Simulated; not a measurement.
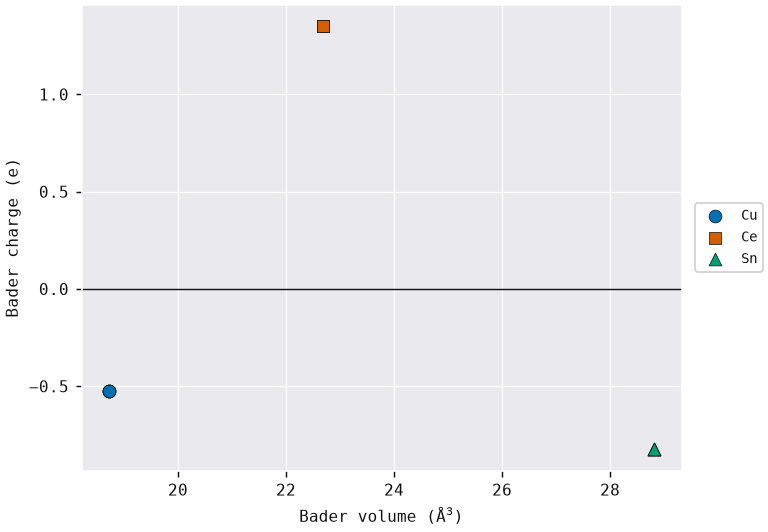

Bader charges of the atoms (positive: electrons lost), against the volumes of their basins.

Structure: CeCuSn, space group P6_3/mmc (No. 194), 12 atoms in the cell, a database entry, rescaled; a = 4.55 Å, b = 9.05 Å, c = 9.05 Å, α = 51.70°, β = 75.42°, γ = 75.42°.

DFT with PBE, PAW plane waves, Ueff = 3.8 eV on Ce f; Ueff = 4.8 eV on Cu d, spin-polarised, 4×4×4 k mesh.

What are the charges by element?

Answer. The Bader charges are Ce +1.35 e, Cu −0.53 e and Sn −0.83 e. Summed over the cell, Ce gives up most (5.4 e) and Sn takes most (3.3 e).

Which atoms take the most room?

Answer. Sn has the largest basins, 28.8 Å³ on average, and Cu the smallest, 18.7 Å³.

The run may have settled in a state above the lowest, so this need not be the ground state.

The run behind this (12 atoms in its input) took 7.1 min of wall time on 2 threads (processor not recorded). The program was a development build.
